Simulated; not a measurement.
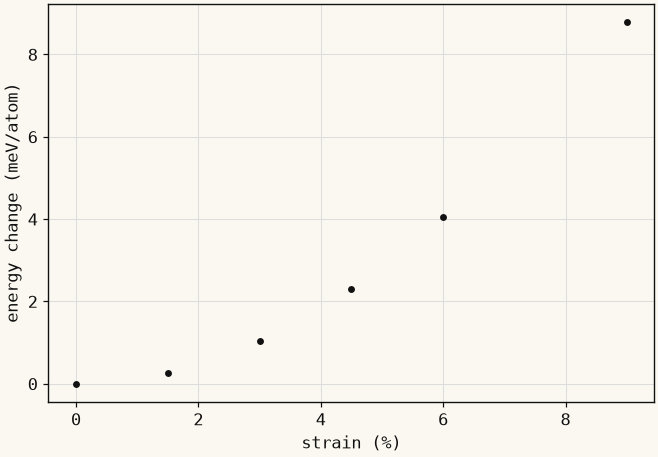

Plotted: energy change against strain.

How it was computed, with an electronic-structure code: energy, stress and cell of a relaxed crystal along a series of strains, atoms and what the cell freedom names relaxed within the symmetry; stress is positive in compression; plane waves with PAW datasets, Γ-centred k mesh; energies extrapolated to zero smearing. Level: PBEsol, no spin polarisation.

### For which of these solids was it computed?
A. NiHg, Pm-3m (No. 221), 14.7 Å³/atom, strain kind biaxial ab
B. LiPt, P-6m2 (No. 187), 13.5 Å³/atom, strain kind shear ca
C. MoW, Cmmm (No. 65), 15.5 Å³/atom, strain kind shear ca

B, LiPt: energy change from 0.00 meV/atom to 8.79 meV/atom. The others give: MoW, energy change from 0.00 meV/atom to 13.04 meV/atom; NiHg, energy change from 0.00 meV/atom to 19.83 meV/atom.

For MoW, limits of the calculation: given cell holds a small stress on this mesh.

For NiHg, limits of the calculation: no spin polarisation, a magnetic state may lie lower.

Wall time of the runs: PBEsol single point (9 runs, 2 to 4 atoms), 6.8 to 25 s each; PBEsol relaxation (5 runs, 2 atoms), 26 to 41 s each; PBEsol cell relaxation (5 runs, 2 atoms), 64 s to 2.5 min each. They ran on one thread (processor not recorded). This isn't a like-for-like benchmark. The program was a development build.
